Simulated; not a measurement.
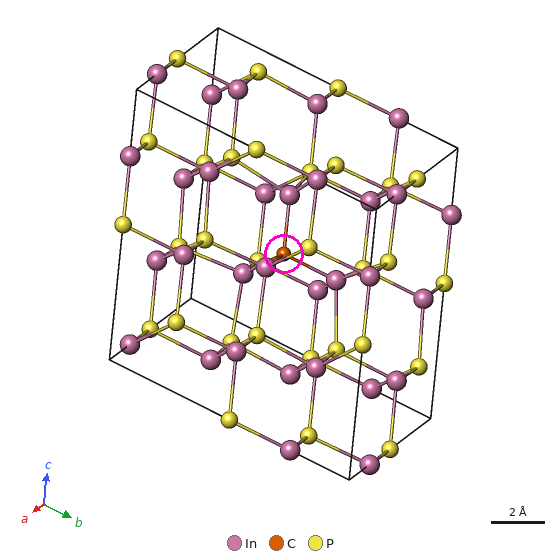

View slightly off an axis, drawn as a ball-and-stick model. One supercell is framed, with atoms on its boundary repeated. The host is InP, in a cell of 32 sites, and the cell carries a charge of -1. A ring marks the defect's site.

Q: Name the defect and give its surroundings.

A: Carbon on a phosphorus site (a substitutional impurity). It is bonded to four In in a tetrahedral arrangement at about 2.3 Å.

The atoms were relaxed in the host's cell with DFT PBE, scalar-relativistic, plane waves, PAW.

The PBE relaxation behind this (32 atoms in its input) needed 72 s of wall time on 4 threads of Arm Neoverse V2, with a peak memory of 2.8 GiB. The machine was shared with other jobs. The program was a development build.
